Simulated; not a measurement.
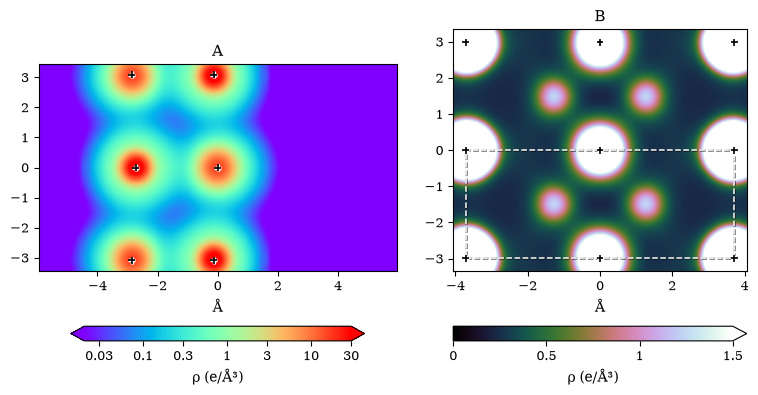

The valence pseudo-density of 2 systems, each on a plane through atoms (crosses mark nuclei in the plane).

These are results of Kohn-Sham DFT of a periodic cell, r2SCAN, built-in PAW, not measurements.

System 1: SnSe, the (110) plane of the conventional cell. Space group P4/nmm; a cell that goes back to a database of computed crystals (as listed there, or changed since), not necessarily the ambient phase; not relaxed (largest force 0.4 eV/Å).

```yaml
crystal:
  lattice:
    - [4.36937, 0.00000, 0.00000]
    - [0.00000, 4.36937, 0.00000]
    - [0.00000, 0.00000, 11.20625]
  atoms:
    - { symbol: Sn, position: [0.00000, 0.50000, 0.62777] }
    - { symbol: Sn, position: [0.50000, 0.00000, 0.37223] }
    - { symbol: Se, position: [0.00000, 0.50000, 0.38396] }
    - { symbol: Se, position: [0.50000, 0.00000, 0.61604] }
```

System 2: Ta₃N, the (11̄0) plane of the conventional cell. Space group P-3m1; a cell that goes back to a database of computed crystals (as listed there, or changed since), not necessarily the ambient phase; computed pressure about 7 GPa in this cell.

```cif
data_structure
_symmetry_space_group_name_H-M 'P 1'
_symmetry_Int_Tables_number 1
_cell_length_a 2.9912
_cell_length_b 2.9912
_cell_length_c 7.4224
_cell_angle_alpha 90.000
_cell_angle_beta 90.000
_cell_angle_gamma 120.000
_cell_volume 57.51
loop_
_atom_site_label
_atom_site_type_symbol
_atom_site_fract_x
_atom_site_fract_y
_atom_site_fract_z
_atom_site_occupancy
Ta1 Ta 0.66667 0.33333 0.82607 1
Ta2 Ta 0.33333 0.66667 0.17393 1
Ta3 Ta 0.00000 0.00000 0.50000 1
N1 N 0.00000 0.00000 0.00000 1
```

Match each panel to its system.

Answer. Panel A is system 1, SnSe: the plane holds Sn and Se. Sn–Se (2.73 Å): ρ at the midpoint is about 0.38 e/Å³. Panel B is system 2, Ta₃N: the plane holds Ta and N. Ta–Ta (2.99 Å): the density is about 0.27 e/Å³ at the midpoint.

Time and hardware: of two timed runs behind this (r2SCAN single point; inputs of 4 atoms), the shorter took 3 s of wall time and the longer 14 s, on 2 threads of AMD EPYC 7R43 (Zen 3) or Intel Xeon 6975P-C (Granite Rapids). Launch command: `dft run input.yaml --threads 2 --pin off --max-ram 5632MiB --backend cpu --events-out ev --progress --plain --runs-dir out`. The hosts were shared, so the times are rough. The program was a development build.
